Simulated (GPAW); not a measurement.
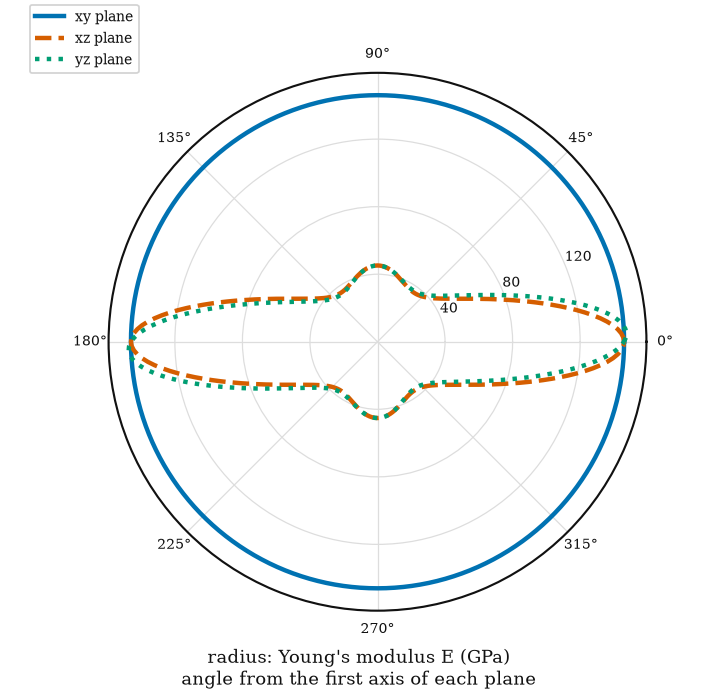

Plotted: Young's modulus as a function of direction in the xy, xz and yz planes.

How it was computed, with GPAW 26.7.0: PAW DFT in plane waves, on a grid or in atomic orbitals, no spin polarisation; elastic constants in Voigt order on the axes of the given cell. Level: LDA.

For which of these solids was it computed?
A. AlAs, F-43m (No. 216), 22.4 Å³/atom
B. HfS₂, P-3m1 (No. 164), 20.8 Å³/atom
C. ZnSe, F-43m (No. 216), 21.5 Å³/atom

Answer. B, HfS₂: E along x, y, z: 146, 146, 45.2 GPa. The others give: ZnSe, E along x, y, z: 54, 54, 54 GPa; AlAs, E along x, y, z: 74.3, 74.3, 74.3 GPa.

Cost: 3 timed runs behind this (LDA elastic-constant; inputs of 2 to 3 atoms) took 2.6 to 21 min of wall time each, on one thread of Arm Neoverse V1 or Arm Neoverse V2. The hosts were shared with other jobs.
